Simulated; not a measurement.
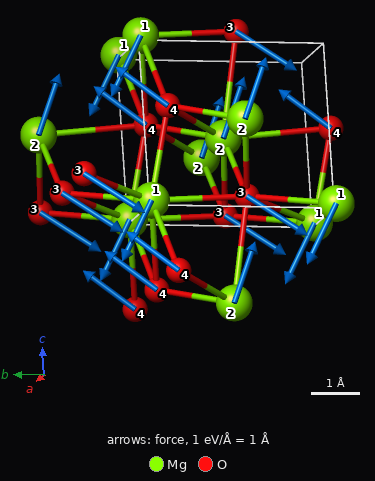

Starting geometry of solid MgO (set up in P1) with the computed forces as blue arrows. A ball-and-stick model of the cell of the calculation, seen from a free direction.

Case: a zone-boundary wave of random shape, sigma 0.05 Å; relaxed back.

All numbers below come from DFT PBE, scalar-relativistic, plane waves, PAW.

Input
```yaml
crystal:
  lattice:
    - [2.9377244759, 0.0, 0.0]
    - [1.468862238, -2.5441440255, -2.6797873418]
    - [1.468862238, 2.5441440255, -2.6797873418]
  atoms:
    - { symbol: Mg, position: [-0.0031847744, 0.9874644953, 0.0267361458] }
    - { symbol: Mg, position: [0.5031847744, 0.5125355047, 0.4732638542] }
    - { symbol: O, position: [0.2599332309, 0.435878498, 0.0933673524] }
    - { symbol: O, position: [0.7400667691, 0.8974548354, 0.5732993142] }
basis:
  ecutwfc: 420
kpoints:
  mp_grid: { grid: [8, 8, 8] }
hamiltonian:
  xc: pbe
scf:
  occupations: { method: gaussian, width: 0.05 }
output:
  forces: true
  stress: true
  eigenvalues: true
relax:
  adjacent_minimum: "off"
  f_tol: 0.01
  max_steps: 80
```

Launched with:
```bash
dft run input.yaml --threads 1 --pin off --max-ram 2560MiB --backend cpu --events-out ev --progress --plain --runs-dir out
```

What follows when this structure is relaxed?

Answer. It isn't relaxed: the largest force vector, on O3, is 1.55 eV/Å. The atoms end up moving mostly along the starting forces (cosine between the two patterns 0.93). The energy falls by 71.1 meV per atom in 2 accepted moves (3 points after the start). The largest force component goes from 1.5 to 0.0067 eV/Å. 1 step only repeated the SCF at the same geometry. The largest moves, 0.11 Å, are those of Mg1, Mg2, O3 and O4. O4 goes along [1 2 1]. By element the largest moves are O 0.11 Å, Mg 0.11 Å. The cell stays as it was. Among the contacts that change: Mg1–Mg2 2.755 → 2.937 Å, Mg1–O4 2.321 → 2.163 Å, Mg1–Mg2 (another image) 2.780 → 2.938 Å, Mg2–O3 2.003 → 2.160 Å. Bond angles that change, for instance: O3–Mg1–O3 139.4° → 133.9°, Mg2–O4–Mg2 128.3° → 133.8°, O3–Mg2–O3 128.3° → 133.7°. The space group (tolerance 0.01 Å) goes from P1 (No. 1) to P-6m2 (No. 187).

Run time: the PBE relaxation behind this (4 atoms in its input) needed 41 s (wall time) on one thread of Intel Xeon Platinum 8488C (Sapphire Rapids), with a peak memory of 0.55 GiB. The host was shared, so the time is rough. The program was a development build.
